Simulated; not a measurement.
## Run report: Hf₇SiO₁₆, single-point calculation (part 2 of 2)

Hf₇SiO₁₆ (defect cell, 24 atoms in the cell); DFT, PBEsol, plane waves, PAW, no spin polarisation; cutoff 420 eV, 2×2×2 k-mesh, tetrahedron_uncorrected. The structure derives from a Materials Project entry.

Geometry of the input (Å; fractional positions):
```
-4.8301  4.8301  0.0000
-4.8301  -4.8301  0.0000
4.8301  0.0000  6.4194
Si 0.0012  1.0323  0.0007
Hf 0.2445  0.2444  0.4875
Hf 0.5011  0.5001  0.0007
Hf 0.7578  0.7577  0.5140
Hf 0.6231  0.1225  0.2446
Hf 0.8777  0.3799  0.7538
Hf 0.1247  0.6268  0.2477
Hf 0.3793  0.8787  0.7569
O  0.9261  0.1108  0.2121
O  0.1788  0.3681  0.7422
O  0.4374  0.6267  0.2593
O  0.7147  0.8994  0.7894
O  0.5012  0.1976  0.0007
O  0.7503  0.4426  0.4990
O  0.0012  0.6866  0.0008
O  0.2520  0.9443  0.5025
O  0.5012  0.8035  0.0008
O  0.7475  0.0515  0.4934
O  0.0012  0.2891  0.0007
O  0.2548  0.5588  0.5081
O  0.2876  0.1108  0.2121
O  0.5649  0.3681  0.7422
O  0.8235  0.6267  0.2593
O  0.0762  0.8994  0.7894
```

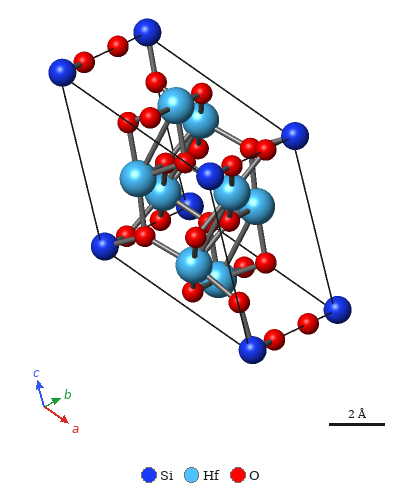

*The input geometry (ball-and-stick view of the cell of the calculation, seen slightly off an axis). An atom can appear more than once, as a periodic image.*

What the program printed, continued:
```
  k-point 0: bands = ["-49.2535", "-49.2525", "-49.2447", "-49.2310", "-49.1677", "-48.9880", "-48.9757", "-18.3514", "-18.1778", "-18.1628", "-18.1219", "-18.1074", "-18.0877", "-18.0085", "-18.0059", "-17.9883", "-17.9875", "-17.9806", "-17.9296", "-17.9245", "-17.9057", "-17.8900", "-17.8056", "-17.8010", "-17.7319", "-17.7249", "-17.7228", "-17.6162", "-6.6781", "-5.7731", "-5.5357", "-5.3902", "-5.3185", "-5.2665", "-5.0906", "-5.0183", "-4.9906", "-4.9049", "-4.8291", "-4.8253",
      "-4.6110", "-4.4904", "-4.4467", "-4.3013", "0.8479", "0.8488", "0.8490", "0.8495", "0.8631", "0.8656", "0.8806", "0.8853", "0.8859", "0.8876", "0.8880", "0.8901", "0.8904", "0.8925", "0.8927", "0.8940", "0.8998", "0.8999", "0.9029", "0.9126", "0.9172", "0.9196", "0.9204", "0.9239", "0.9320", "0.9347", "0.9415", "0.9537", "0.9561", "0.9706", "0.9735", "0.9839", "0.9939", "1.0053", "1.0429", "1.1473",
      "1.1509", "1.1525", "1.1540", "1.1588", "1.1630", "1.1645", "1.1728", "1.1733", "1.1745", "1.1935", "1.2058", "1.2075", "1.2275", "4.4138", "5.9886", "6.1249", "6.5109", "6.7199", "6.7369", "6.7743", "7.1393", "7.1826", "7.2077", "7.4365", "7.4727", "7.5413", "7.6397", "7.8423", "7.8508", "8.0998", "8.4058", "8.4233", "8.4738", "8.8960", "8.9296", "8.9507", "9.0145", "9.1142", "9.2309", "9.3131",
      "9.4847", "9.6064", "9.6922", "9.7168", "9.8397", "9.8581", "9.9489", "9.9724", "10.0161", "10.0732", "10.1290", "10.2602", "10.3023", "10.3209", "10.5374", "10.6134", "10.6786", "10.7264", "10.9891", "11.0660", "11.4764", "14.7652", "15.3635", "16.1791", "16.2707", "16.3644", "16.3924", "16.5162", "16.6134", "16.6862", "16.7374", "16.7480", "16.8403", "16.8594", "16.8936", "17.0152", "17.0334", "17.0875", "17.1735", "17.2184",
      "17.2971", "17.3604", "18.4600", "18.4995", "19.1143", "19.6699", "19.8160", "20.0613", "20.3646", "20.3678", "20.5166", "20.5942", "20.8069", "20.9693", "21.0514", "21.0666"]
  k-point 1: bands = ["-49.2528", "-49.2528", "-49.2453", "-49.2308", "-49.1677", "-48.9880", "-48.9757", "-18.3501", "-18.1868", "-18.1619", "-18.1353", "-18.0969", "-18.0741", "-18.0138", "-18.0085", "-17.9890", "-17.9782", "-17.9749", "-17.9351", "-17.9264", "-17.9098", "-17.8880", "-17.8025", "-17.7985", "-17.7350", "-17.7263", "-17.7230", "-17.6183", "-6.5177", "-5.8388", "-5.7564", "-5.6011", "-5.2550", "-5.2466", "-5.0322", "-4.9689", "-4.9601", "-4.8636", "-4.8196", "-4.7631",
      "-4.6145", "-4.4819", "-4.4481", "-4.2981", "0.8462", "0.8484", "0.8498", "0.8503", "0.8624", "0.8671", "0.8825", "0.8847", "0.8849", "0.8849", "0.8898", "0.8903", "0.8915", "0.8929", "0.8937", "0.8953", "0.9005", "0.9005", "0.9019", "0.9118", "0.9119", "0.9128", "0.9136", "0.9262", "0.9372", "0.9409", "0.9436", "0.9536", "0.9600", "0.9710", "0.9727", "0.9837", "0.9921", "1.0058", "1.0428", "1.1474",
      "1.1510", "1.1534", "1.1540", "1.1592", "1.1630", "1.1644", "1.1716", "1.1732", "1.1780", "1.1942", "1.2040", "1.2075", "1.2245", "4.4212", "6.0352", "6.1074", "6.4055", "6.7829", "6.7867", "6.9169", "7.0541", "7.1281", "7.4262", "7.6491", "7.6701", "7.7357", "7.7683", "7.8236", "7.8287", "7.8599", "8.1381", "8.2442", "8.2697", "8.6492", "8.6530", "8.7701", "8.9397", "8.9946", "9.0264", "9.0633",
      "9.2521", "9.5808", "9.8227", "9.8596", "9.8814", "10.0313", "10.0665", "10.1958", "10.2280", "10.2742", "10.3103", "10.3861", "10.3919", "10.5386", "10.5779", "10.5957", "10.6059", "10.8576", "10.9695", "11.0256", "11.1938", "15.3032", "15.4859", "15.8583", "16.0165", "16.1056", "16.2567", "16.3042", "16.4802", "16.6637", "16.6713", "16.7307", "16.7628", "16.8472", "16.8525", "16.8574", "16.9123", "17.0559", "17.4843", "17.6911",
      "17.8566", "17.9467", "18.0752", "18.3689", "19.0666", "19.6699", "19.8090", "19.8214", "20.2066", "20.2643", "20.5891", "20.6998", "20.7689", "20.8837", "21.0702", "21.1499"]
  k-point 2: bands = ["-49.2529", "-49.2527", "-49.2451", "-49.2310", "-49.1677", "-48.9880", "-48.9757", "-18.3563", "-18.1691", "-18.1654", "-18.1263", "-18.1054", "-18.0923", "-18.0169", "-18.0039", "-17.9890", "-17.9784", "-17.9663", "-17.9334", "-17.9310", "-17.9037", "-17.8302", "-17.8224", "-17.7984", "-17.7426", "-17.7335", "-17.7240", "-17.6462", "-6.5145", "-5.7973", "-5.5636", "-5.5040", "-5.3401", "-5.2646", "-5.1754", "-5.0108", "-4.9549", "-4.9383", "-4.8765", "-4.7175",
      "-4.6490", "-4.5383", "-4.3775", "-4.2974", "0.8490", "0.8491", "0.8516", "0.8517", "0.8635", "0.8659", "0.8830", "0.8837", "0.8856", "0.8868", "0.8874", "0.8908", "0.8909", "0.8933", "0.8938", "0.8983", "0.9032", "0.9097", "0.9117", "0.9117", "0.9177", "0.9182", "0.9187", "0.9243", "0.9262", "0.9341", "0.9363", "0.9405", "0.9537", "0.9636", "0.9706", "0.9839", "0.9931", "1.0039", "1.0212", "1.1475",
      "1.1497", "1.1517", "1.1540", "1.1588", "1.1626", "1.1646", "1.1686", "1.1704", "1.1733", "1.1954", "1.2055", "1.2064", "1.2223", "4.5420", "6.0531", "6.4027", "6.6303", "6.8372", "6.9013", "6.9493", "7.2364", "7.2847", "7.3308", "7.4935", "7.5304", "7.6258", "7.7378", "7.8726", "7.9107", "7.9483", "8.1510", "8.2351", "8.4501", "8.6960", "8.7792", "8.8429", "8.8800", "9.0543", "9.1207", "9.2261",
      "9.4571", "9.4649", "9.5898", "9.5933", "9.7159", "9.7477", "9.8071", "9.8654", "9.9451", "10.0633", "10.2495", "10.2939", "10.3782", "10.5043", "10.5935", "10.6364", "10.6640", "10.7347", "10.8181", "10.9989", "11.0664", "15.4394", "15.4614", "15.6191", "15.8767", "15.9731", "16.0993", "16.4252", "16.4950", "16.7023", "16.7313", "16.8703", "16.9196", "17.0308", "17.1696", "17.2574", "17.3765", "17.4439", "17.5795", "17.7018",
      "17.7675", "17.9039", "18.1296", "18.2490", "19.1081", "19.2397", "19.9149", "20.0877", "20.1949", "20.5131", "20.5391", "20.7771", "20.7835", "20.7970", "20.9924", "21.4289"]
  k-point 7: bands = ["-49.2529", "-49.2525", "-49.2453", "-49.2310", "-49.1677", "-48.9880", "-48.9757", "-18.3808", "-18.1911", "-18.0946", "-18.0935", "-18.0875", "-18.0587", "-18.0452", "-18.0398", "-17.9885", "-17.9714", "-17.9368", "-17.9333", "-17.9325", "-17.9186", "-17.9164", "-17.8212", "-17.8004", "-17.7551", "-17.7379", "-17.7167", "-17.6157", "-6.3935", "-5.6276", "-5.5253", "-5.4031", "-5.3662", "-5.2417", "-5.2298", "-5.1547", "-5.0099", "-4.9793", "-4.8613", "-4.8253",
      "-4.6976", "-4.6064", "-4.4976", "-4.2450", "0.8495", "0.8502", "0.8515", "0.8515", "0.8585", "0.8663", "0.8817", "0.8834", "0.8838", "0.8864", "0.8871", "0.8897", "0.8911", "0.8947", "0.8949", "0.8973", "0.9036", "0.9048", "0.9081", "0.9118", "0.9126", "0.9170", "0.9181", "0.9258", "0.9264", "0.9266", "0.9340", "0.9394", "0.9537", "0.9639", "0.9719", "0.9837", "0.9951", "1.0031", "1.0212", "1.1467",
      "1.1504", "1.1522", "1.1526", "1.1587", "1.1598", "1.1623", "1.1690", "1.1714", "1.1736", "1.1821", "1.1935", "1.2066", "1.2244", "4.9069", "6.4215", "6.6389", "6.8907", "6.9694", "7.0096", "7.2120", "7.3665", "7.4567", "7.4654", "7.7529", "7.7639", "7.8153", "7.8888", "7.9583", "8.0889", "8.1006", "8.1617", "8.2018", "8.2821", "8.4178", "8.5650", "8.6111", "8.6167", "8.7511", "8.9716", "9.0081",
      "9.0760", "9.2861", "9.3457", "9.4179", "9.4738", "9.5934", "9.6502", "9.7086", "9.8394", "9.9728", "10.0694", "10.0754", "10.1704", "10.4179", "10.6437", "10.7062", "10.7148", "10.7344", "10.7345", "10.8098", "10.9369", "14.9363", "15.5702", "15.6719", "15.7731", "15.7916", "16.3795", "16.4549", "16.5197", "16.5368", "16.7383", "16.8449", "16.9744", "17.3523", "17.4291", "17.5139", "17.5935", "17.6393", "17.8296", "17.8847",
      "18.0449", "18.0659", "18.7776", "18.8790", "19.2577", "19.2649", "19.3567", "19.6804", "20.0141", "20.2440", "20.3748", "20.8548", "21.0625", "21.2968", "21.4393", "21.4657"]
```

Results in brief:

```json
{"quantity": "outcome", "value": "converged"}
{"quantity": "electrons treated", "value": "282"}
{"quantity": "free energy", "value": "−118820.2693 eV"}
{"quantity": "Fermi energy", "value": "11.476 eV"}
{"quantity": "gap on the k-point mesh", "value": "3.29 eV"}
{"quantity": "largest force (length of the vector)", "value": "0.005 eV/Å"}
{"quantity": "hardware", "value": "4 threads of AMD EPYC (Zen 5), 32 GiB of memory available, shared host"}
{"quantity": "wall time", "value": "3.2 s (CPU time 12 s)"}
{"quantity": "peak memory", "value": "1.6 GiB"}
```

Remarks:

Settings noted for this run: basis.xc_grid set to 4 (from 2); scf.occupations.width removed; scf.occupations.method set to tetrahedron_uncorrected (from gaussian). Spin–orbit coupling is left out, which matters for Hf.
